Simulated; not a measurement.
# CoSbS (Paracostibite): structure and electronic properties, part 2 of 2

The task, for CoSbS (Paracostibite): find the equilibrium cell and compute bands, density of states and charges.

DFT PBE, scalar-relativistic, plane waves, PAW. The steps go on from the part before.

### 4 Bands, states and charges

input.yaml reads:

```yaml
crystal:
  lattice:
    - [5.8398530452, 0.0, 0.0]
    - [0.0, 5.9748540506, 0.0]
    - [0.0, 0.0, 11.6960786733]
  atoms:
    - { symbol: Co, position: [0.0153651436, 0.1667602075, 0.3851386718] }
    - { symbol: Co, position: [0.4846348564, 0.8332397925, 0.8851386718] }
    - { symbol: Co, position: [0.5153651436, 0.3332397925, 0.6148613282] }
    - { symbol: Co, position: [0.9846348564, 0.6667602075, 0.1148613282] }
    - { symbol: Co, position: [0.9846348564, 0.8332397925, 0.6148613282] }
    - { symbol: Co, position: [0.5153651436, 0.1667602075, 0.1148613282] }
    - { symbol: Co, position: [0.4846348564, 0.6667602075, 0.3851386718] }
    - { symbol: Co, position: [0.0153651436, 0.3332397925, 0.8851386718] }
    - { symbol: Sb, position: [0.1195688558, 0.0500970315, 0.1802475798] }
    - { symbol: Sb, position: [0.3804311442, 0.9499029685, 0.6802475798] }
    - { symbol: Sb, position: [0.6195688558, 0.4499029685, 0.8197524202] }
    - { symbol: Sb, position: [0.8804311442, 0.5500970315, 0.3197524202] }
    - { symbol: Sb, position: [0.8804311442, 0.9499029685, 0.8197524202] }
    - { symbol: Sb, position: [0.6195688558, 0.0500970315, 0.3197524202] }
    - { symbol: Sb, position: [0.3804311442, 0.5500970315, 0.1802475798] }
    - { symbol: Sb, position: [0.1195688558, 0.4499029685, 0.6802475798] }
    - { symbol: S, position: [0.8662141801, 0.3146847981, 0.0647840178] }
    - { symbol: S, position: [0.6337858199, 0.6853152019, 0.5647840178] }
    - { symbol: S, position: [0.3662141801, 0.1853152019, 0.9352159822] }
    - { symbol: S, position: [0.1337858199, 0.8146847981, 0.4352159822] }
    - { symbol: S, position: [0.1337858199, 0.6853152019, 0.9352159822] }
    - { symbol: S, position: [0.3662141801, 0.3146847981, 0.4352159822] }
    - { symbol: S, position: [0.6337858199, 0.8146847981, 0.0647840178] }
    - { symbol: S, position: [0.8662141801, 0.1853152019, 0.5647840178] }
basis:
  ecutwfc: 420
kpoints:
  mp_grid: { grid: [6, 6, 4] }
  band_path:
    path:
      - [[0.0, 0.0, 0.0], [0.5, 0.0, 0.0], [0.5, 0.5, 0.0], [0.0, 0.5, 0.0], [0.0, 0.0, 0.0], [0.0, 0.0, 0.5], [0.5, 0.0, 0.5], [0.5, 0.5, 0.5], [0.0, 0.5, 0.5], [0.0, 0.0, 0.5]]
      - [[0.5, 0.0, 0.0], [0.5, 0.0, 0.5]]
      - [[0.0, 0.5, 0.0], [0.0, 0.5, 0.5]]
      - [[0.5, 0.5, 0.0], [0.5, 0.5, 0.5]]
    npoints: 10
hamiltonian:
  xc: pbe
scf:
  occupations: { method: gaussian, width: 0.02 }
  n_extra_bands: 60
output:
  forces: true
  stress: true
  eigenvalues: true
  populations: true
  dos: { projected: true, de: 0.02, nscf_kmesh: { grid: [9, 9, 6] } }
  bader: false
  write_density: true
  write_potential: true
  elf: true
  volumetric_format: npy
```

Run with:

```
> dft run input.yaml --threads 8 --pin off --max-ram 22528MiB --backend cpu --events-out ev --progress --plain --runs-dir out
```

Log:

```text
Warning: RAYON_NUM_THREADS=8 ignored (pool sized by the plan → 8); use --threads N
scf.n_extra_bands = 60 over 152 filled bands (N_el = 304.0): the run solves 212 bands
Engine: dft, x86_64-unknown-linux-gnu
Pseudopotentials: kind: paw
Pseudopotential: Co, paw, valence charge 17, recommended cutoff 420 eV (normal), Co.paw
Pseudopotential: Sb, paw, valence charge 15, recommended cutoff 420 eV (normal), Sb.paw
Pseudopotential: S, paw, valence charge 6, recommended cutoff 420 eV (normal), S.paw
Functional definition: PBE
  parameter kappa = 0.804
  parameter beta = 0.06672455060314922
  exchange = pbe_x(kappa = kappa, mu = beta*pi^2/3)
  correlation = pbe_c(beta = beta)
Crystal: 24 atoms, lattice volume = 408.103 Å³
Basis set: ecut = 420 eV, 7931 PW (Γ), exchange–correlation on 80×80×160 points (8 copies of the dense FFT grid, shifted against one another)
Bands: 212, of which v1, the nominal top of the filled ones, is band 152 counted from 1 (151 counted from 0)
Symmetry: 8 space group operations
Space group: Pbca (ITA 61), of the structure as read, at distance tolerance 7.4e-5 Å
k-points: 48 of 144
Non-local potential: Co, projectors of the file, l = 0: 3, l = 1: 2, l = 2: 3, l = 3: 1
Non-local potential: Sb, projectors of the file, l = 0: 2, l = 1: 2, l = 2: 2, l = 3: 2
Non-local potential: S, projectors of the file, l = 0: 2, l = 1: 2, l = 2: 2
PAW form: soft (Blöchl's): semilocal exchange-correlation on the pseudo side does not see the compensation charge
PAW one-centre angular grid: Co, 590 points (default); XC on 64 Gauss nodes
PAW one-centre angular grid: Sb, 590 points (default); XC on 64 Gauss nodes
PAW one-centre angular grid: S, 110 points (default); XC on 64 Gauss nodes
Initial density: superposition of atomic densities (neutral atoms: chi_scale 0, normalization atom), corrected by the library's trained network
Initial wavefunctions: pseudopotential atomic-orbital guess
Functional: x = pbe(κ = 0.804, μ = 0.2195149727645171), c = pbe(β = 0.06672455060314922)
SCF iter   1: F=—  HF=-100110.374444 eV  |F-HF|=—  |Δ(HF+E_count)|=         —  Δρ=3.70e-3  dr2=2.76e-2  ethr=1.77e-3  ⟨swp⟩=6.0  Hψ=40830  notcnv=0  defer=1194
preconditioner: auto → Resta (q_TF=auto, 2.598 Å⁻¹)  ε∞=6.2  [insulator: Δε(μ)=0.393 eV  Ē_g=10.165 eV  σ=0.020 eV  W_gap=1.00  n_scr=124 (ndim 8)  ℏωp=23.3 eV  f_vac=0.000  D(μ)=0.00/eV (n_scr^D=0)  ε∞_Penn≈6.2]
SCF iter   2: F=—  HF=-100110.369287 eV  |F-HF|=—  |Δ(HF+E_count)|=   5.16e-3  Δρ=2.12e-3  dr2=1.13e-2  ethr=9.09e-6  ⟨swp⟩=2.0  Hψ=15864  notcnv=0  defer=2562
SCF iter   3: F=—  HF=-100110.370283 eV  |F-HF|=—  |Δ(HF+E_count)|=   9.96e-4  Δρ=5.28e-4  dr2=6.11e-4  ethr=3.72e-6  ⟨swp⟩=2.0  Hψ=10560  notcnv=0  defer=2562
SCF iter   4: F=—  HF=-100110.370277 eV  |F-HF|=—  |Δ(HF+E_count)|=   6.07e-6  Δρ=1.35e-4  dr2=5.31e-5  ethr=2.01e-7  ⟨swp⟩=2.0  Hψ=11060  notcnv=0  defer=2562
SCF iter   5: F=—  HF=-100110.370169 eV  |F-HF|=—  |Δ(HF+E_count)|=   1.07e-4  Δρ=3.12e-5  dr2=3.94e-6  ethr=1.75e-8  ⟨swp⟩=2.1  Hψ=13340  notcnv=0  defer=2562
SCF iter   6: F=—  HF=-100110.370170 eV  |F-HF|=—  |Δ(HF+E_count)|=   5.64e-7  Δρ=9.82e-6  dr2=2.73e-7  ethr=1.30e-9  ⟨swp⟩=2.0  Hψ=13370  notcnv=0  defer=2562
SCF iter   7: F=-100110.370170 eV  HF=-100110.370170 eV  |F-HF|=1.87e-8  |Δ(HF+E_count)|=   8.02e-8  Δρ=4.46e-6  dr2=5.31e-8  ethr=3.29e-11  ⟨swp⟩=16.1  Hψ=77726  notcnv=0
SCF 1 converged in 7 iterations: F = -100110.370170 eV  dr2 = 5.31e-8
NSCF: frozen V_eff on 124 k-points
NSCF: frozen V_eff on 100 k-points
SCF converged after 7 iterations
Free energy (F): -100110.370170 eV
Harris-Foulkes:  -100110.370170 eV  (|F-HF|=1.87e-8)
Internal energy: -100110.370170 eV  (E = F + TS)
E sigma→0 (E₀):  -100110.370170 eV
Fermi energy:    13.063893 eV
--- Per-component energies (eV) ---
  E_band       = -3407.354473
  E_kinetic    = 6168.377988
  E_local      = -42520.872349  (includes V_loc(G=0)·N_el)
  E_nonlocal   = 6780.495994
  E_hartree    = 18613.781707
  E_xc         = -3166.012487
  E_vxc        = -3125.772120  (∫ρ·V_xc dr)
  E_paw        = -53545.566064  (= ΣΔE_a)
  E_vpaw       = -7937.184168  (= ΣTr[D̂ρ^β])
  E_aug_tail   = 0.000590  (compensation charges beyond the density's cutoff)
  E_ewald      = -32440.575548
  E_smearing   = -0.000000  (= −TS)
  E_closure    = 0.000000  (closes the sum)
  Σ components = -100110.370170   (vs F -100110.370170, Δ=0.00e0)
--- Forces (eV/Å), atoms counted from 1 ---
  atom   1  Co     0.00170455    -0.00005938     0.00054803
  atom   2  Co    -0.00170455     0.00005938     0.00054803
  atom   3  Co     0.00170455     0.00005938    -0.00054803
  atom   4  Co    -0.00170455    -0.00005938    -0.00054803
  atom   5  Co    -0.00170455     0.00005938    -0.00054803
  atom   6  Co     0.00170455    -0.00005938    -0.00054803
  atom   7  Co    -0.00170455    -0.00005938     0.00054803
  atom   8  Co     0.00170455     0.00005938     0.00054803
  atom   9  Sb    -0.00111641    -0.00038565     0.00297661
  atom  10  Sb     0.00111641     0.00038565     0.00297661
  atom  11  Sb    -0.00111641     0.00038565    -0.00297661
  atom  12  Sb     0.00111641    -0.00038565    -0.00297661
  atom  13  Sb     0.00111641     0.00038565    -0.00297661
  atom  14  Sb    -0.00111641    -0.00038565    -0.00297661
  atom  15  Sb     0.00111641    -0.00038565     0.00297661
  atom  16  Sb    -0.00111641     0.00038565     0.00297661
  atom  17  S     -0.00113116    -0.00046979     0.00117770
  atom  18  S      0.00113116     0.00046979     0.00117770
  atom  19  S     -0.00113116     0.00046979    -0.00117770
  atom  20  S      0.00113116    -0.00046979    -0.00117770
  atom  21  S      0.00113116     0.00046979    -0.00117770
  atom  22  S     -0.00113116    -0.00046979    -0.00117770
  atom  23  S      0.00113116    -0.00046979     0.00117770
  atom  24  S     -0.00113116     0.00046979     0.00117770
  max |Σ_I F_I| component: 4.86e-17 eV/Å
--- Stress (GPa, compression-positive) ---
        0.006271       0.000000       0.000000
        0.000000       0.008083       0.000000
        0.000000       0.000000      -0.007401
  P = ⅓ Tr σ = 0.0023 GPa (0.023 kbar)
--- Band table (eV; the first three rows and the last of 48) ---
  k-point 0: bands = ["-81.7509", "-81.7509", "-81.7508", "-81.7508", "-81.7507", "-81.7507", "-81.7507", "-81.7507", "-45.1363", "-45.1362", "-45.1361", "-45.1360", "-45.1351", "-45.1351", "-45.1348", "-45.1348", "-45.0632", "-45.0631", "-45.0628", "-45.0628", "-45.0628", "-45.0627", "-45.0627", "-45.0627", "-44.9716", "-44.9715", "-44.9713", "-44.9713", "-44.9697", "-44.9697", "-44.9697", "-44.9697", "-16.1770", "-16.1768", "-16.1599", "-16.1596", "-16.1571", "-16.1570", "-16.1446", "-16.1441", "-16.1246", "-16.1246", "-16.1201", "-16.1201", "-16.1125", "-16.1120", "-16.1105", "-16.1105", "-16.0973", "-16.0965", "-16.0965", "-16.0964", "-16.0927", "-16.0919", "-16.0803", "-16.0796", "-16.0077", "-16.0073", "-16.0067", "-16.0064", "-15.9978", "-15.9978", "-15.9931", "-15.9931", "-15.9902", "-15.9901", "-15.9887", "-15.9886", "-15.9855", "-15.9854", "-15.9722", "-15.9722", "-2.1288", "-1.7817", "-0.9239", "-0.4947", "-0.4221", "-0.3783", "-0.3547", "-0.3047", "1.9801", "2.5575", "3.2749", "3.5200", "3.8173", "4.1014", "4.1242", "4.6830", "6.6306", "6.7483", "7.0703", "7.2934", "7.3854", "7.4416", "7.4770", "7.5523", "7.6926", "7.8968", "7.9501", "8.0254", "8.0395", "8.1404", "8.4038", "8.6745", "8.7799", "8.9250", "9.0912", "9.2289", "9.3443", "9.4977", "9.5473", "9.5657", "9.6079", "9.6549", "9.7943", "9.8138", "9.8447", "9.8467", "10.1337", "10.1887", "10.3520", "10.8147", "11.0853", "11.0854", "11.1896", "11.2788", "11.3104", "11.3967", "11.5166", "11.5750", "11.5812", "11.6258", "11.6263", "11.6473", "11.6541", "11.6989", "11.7168", "11.7195", "11.7235", "11.7404", "11.8453", "11.8526", "11.8723", "11.9182", "12.0651", "12.0856", "12.0923", "12.2537", "12.3250", "12.5026", "12.7097", "12.8281", "13.2559", "13.4076", "13.4812", "13.6345", "13.8781", "13.9097", "14.0716", "14.3627", "14.4090", "14.4843", "14.7195", "15.1085", "15.1551", "15.3153", "15.7175", "15.9183", "16.0365", "16.3042", "16.6296", "16.6830", "16.9312", "17.0905", "17.4471", "17.6006", "18.3971", "18.5342", "18.6328", "18.9032", "19.4778", "19.4791", "19.6528", "19.7695", "20.0129", "20.4390", "20.4891", "20.5635", "20.6408", "20.7304", "20.7310", "20.9277", "21.4131", "21.6655", "21.7031", "21.7348", "21.7538", "21.8100", "21.8991", "22.1505", "22.1839", "22.2067", "22.2141", "22.3130", "22.5838", "22.6520", "22.7469", "22.7918", "22.8291", "23.0411", "23.0832", "23.1905"]
[... 3 lines left out ...]
--- Löwdin populations: 24 sites ---
  site symbol       q [e]
     0     Co     16.6221
     1     Co     16.6221
     2     Co     16.6221
     3     Co     16.6221
     4     Co     16.6221
     5     Co     16.6221
     6     Co     16.6221
     7     Co     16.6221
     8     Sb     14.7889
     9     Sb     14.7889
    10     Sb     14.7889
    11     Sb     14.7889
    12     Sb     14.7889
    13     Sb     14.7889
    14     Sb     14.7889
    15     Sb     14.7889
    16      S      6.2760
    17      S      6.2760
    18      S      6.2760
    19      S      6.2760
    20      S      6.2760
    21      S      6.2760
    22      S      6.2760
    23      S      6.2760
  spilling = 0.008240 (of n_electrons = 304.000000)
```

Run time: 2.1 min. Hardware: 8 threads of Intel Xeon Platinum 8375C at 2.90GHz (Ice Lake), shared host; peak memory 7.8 GiB.

By site:

| atom | Löwdin electrons |
| --- | --- |
| Co1 | 16.62 |
| Co2 | 16.62 |
| Co3 | 16.62 |
| Co4 | 16.62 |
| Co5 | 16.62 |
| Co6 | 16.62 |
| Co7 | 16.62 |
| Co8 | 16.62 |
| Sb9 | 14.79 |
| Sb10 | 14.79 |
| Sb11 | 14.79 |
| Sb12 | 14.79 |
| Sb13 | 14.79 |
| Sb14 | 14.79 |
| Sb15 | 14.79 |
| Sb16 | 14.79 |
| S17 | 6.28 |
| S18 | 6.28 |
| S19 | 6.28 |
| S20 | 6.28 |
| S21 | 6.28 |
| S22 | 6.28 |
| S23 | 6.28 |
| S24 | 6.28 |

The Löwdin counts miss 2.50 of the 304 electrons, which the atomic orbitals do not span, so they are no charges.

From bands.tsv, the levels nearest the gap at the path's corners, in eV from the valence-band top:

| point | band 149 | band 150 | band 151 | band 152 | band 153 | band 154 | band 155 | band 156 |
| --- | --- | --- | --- | --- | --- | --- | --- | --- |
| Γ | -0.56 | -0.39 | -0.18 | -0.06 | 0.37 | 0.52 | 0.59 | 0.75 |
| X | -0.42 | -0.42 | -0.35 | -0.35 | 0.64 | 0.64 | 1.03 | 1.03 |
| S | -0.33 | -0.33 | -0.33 | -0.33 | 0.47 | 0.47 | 0.47 | 0.47 |
| Y | -0.30 | -0.30 | -0.29 | -0.29 | 0.71 | 0.71 | 1.11 | 1.11 |
| Γ | -0.56 | -0.39 | -0.18 | -0.06 | 0.37 | 0.52 | 0.59 | 0.75 |
| Z | -0.35 | -0.35 | -0.01 | -0.01 | 0.42 | 0.42 | 0.60 | 0.60 |
| U | -0.37 | -0.37 | -0.37 | -0.37 | 0.99 | 0.99 | 0.99 | 0.99 |
| R | -0.34 | -0.34 | -0.34 | -0.34 | 0.83 | 0.83 | 0.83 | 0.83 |
| T | -0.31 | -0.31 | -0.31 | -0.31 | 0.92 | 0.92 | 0.92 | 0.92 |
| Z | -0.35 | -0.35 | -0.01 | -0.01 | 0.42 | 0.42 | 0.60 | 0.60 |
| X | -0.42 | -0.42 | -0.35 | -0.35 | 0.64 | 0.64 | 1.03 | 1.03 |
| U | -0.37 | -0.37 | -0.37 | -0.37 | 0.99 | 0.99 | 0.99 | 0.99 |
| Y | -0.30 | -0.30 | -0.29 | -0.29 | 0.71 | 0.71 | 1.11 | 1.11 |
| T | -0.31 | -0.31 | -0.31 | -0.31 | 0.92 | 0.92 | 0.92 | 0.92 |
| S | -0.33 | -0.33 | -0.33 | -0.33 | 0.47 | 0.47 | 0.47 | 0.47 |
| R | -0.34 | -0.34 | -0.34 | -0.34 | 0.83 | 0.83 | 0.83 | 0.83 |

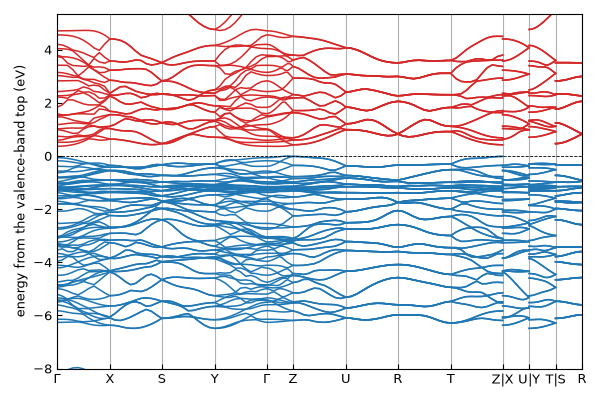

Bands along the path; filled bands blue, empty bands red. Deeper bands lie below the window drawn.

Counts of states by energy window (eV from the valence-band top), total and by projection:

```csv
from,to,total,Co 3d,Sb 5p,S 3p
-8,-7,0.01,0.00,0.00,0.00
-7,-6,5.63,0.36,1.42,3.21
-6,-5,13.09,1.45,3.21,6.82
-5,-4,13.64,2.71,2.46,7.17
-4,-3,18.29,5.66,3.08,8.31
-3,-2,16.74,7.13,5.31,3.23
-2,-1,38.35,30.35,3.92,2.34
-1,0,22.22,15.73,2.70,2.72
0,1,8.53,4.82,1.33,1.32
1,2,13.95,5.12,4.24,2.98
2,3,12.65,2.92,5.75,2.63
3,4,9.89,1.13,5.43,1.95
4,5,3.10,0.24,1.88,0.52
5,6,7.84,0.18,0.79,0.42
```

Below -8 eV lie 176 or so more states.

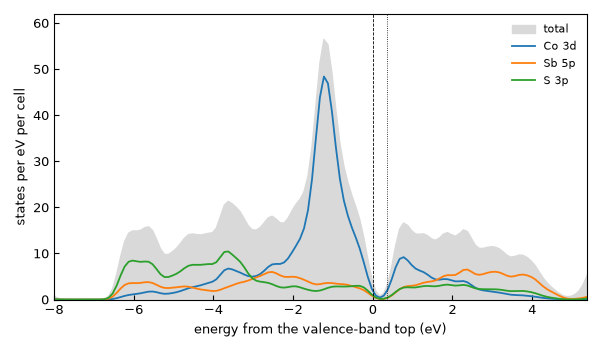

Total and projected density of states, smoothed over about 0.40 eV. The dotted line marks the lowest empty level found on the path.

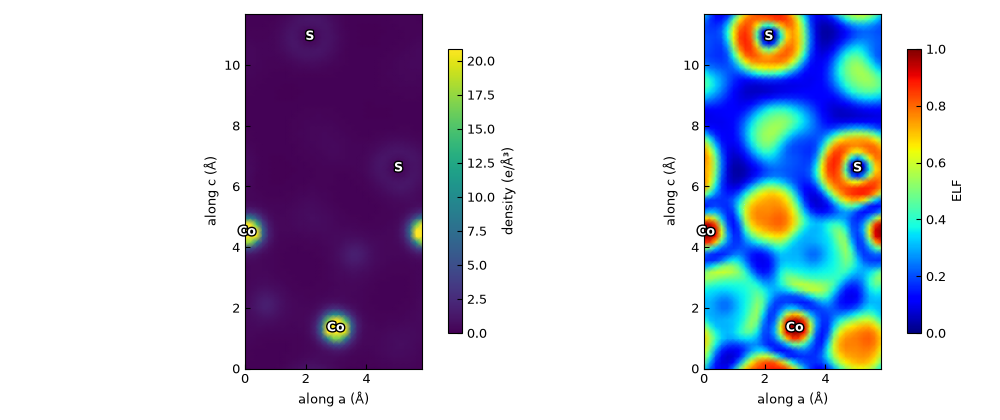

Density (left) and ELF (right) in a lattice plane of the grid's cell (edges 5.84 and 11.70 Å, at 0.167 of the third edge), which holds Co and S. Only atoms in the plane are labelled; the density scale stops at 20.87 e/Å³. Both are smooth fields of the valence electrons: close to the nuclei they are not physical.

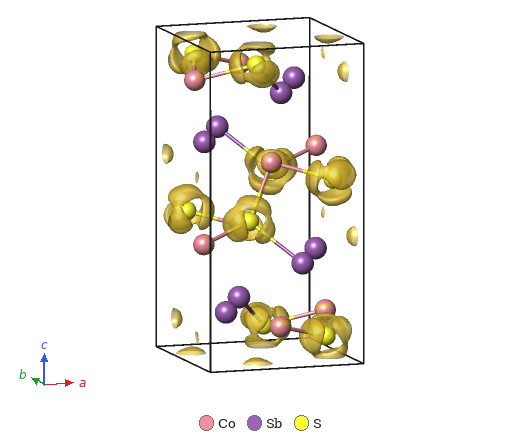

Surface of ELF = 0.82, drawn in one cell.

Maxima of ELF outside the ion cores: 0.90 on the S–Co line, 0.8 Å from S; 0.88 on the S–Sb line, 0.8 Å from S; 0.60 on the Sb–Co line, 1.3 Å from Sb.

### 5 Summary of results

This closing draws on all 2 parts. Changes of volume or cell count from the first structure of part 1.

| quantity | value |
| --- | --- |
| relaxed cell | a = 5.840 Å, b = 5.975 Å, c = 11.696 Å, α = 90.00°, β = 90.00°, γ = 90.00° |
| space group (0.01 Å) | Pbca (No. 61) |
| volume | 17.00 Å³/atom |
| formation energy (elements from runs with the same settings, not shown) | -0.37 eV/atom |
| gap | 0.36 eV, indirect on the path |

What this shows: The cell grew by 0.6 % in volume on relaxing. PBE usually gives cells somewhat too large. It has a gap of 0.36 eV, with the valence top between Γ and Z and the conduction bottom between Γ and Z on the path. Of the projected weight, the top eV of the valence band is Co 3d (72 %), and the lowest eV of the conduction band Co 3d (54 %) and Sb 5p (19 %). These runs have no spin-orbit coupling; with Sb it would split and shift bands.

These are semilocal Kohn-Sham gaps, which aren't the measured quantity. Such gaps usually fall short of the measured ones; spin-orbit coupling, left out here, narrows gaps with Sb, so the two errors partly cancel.
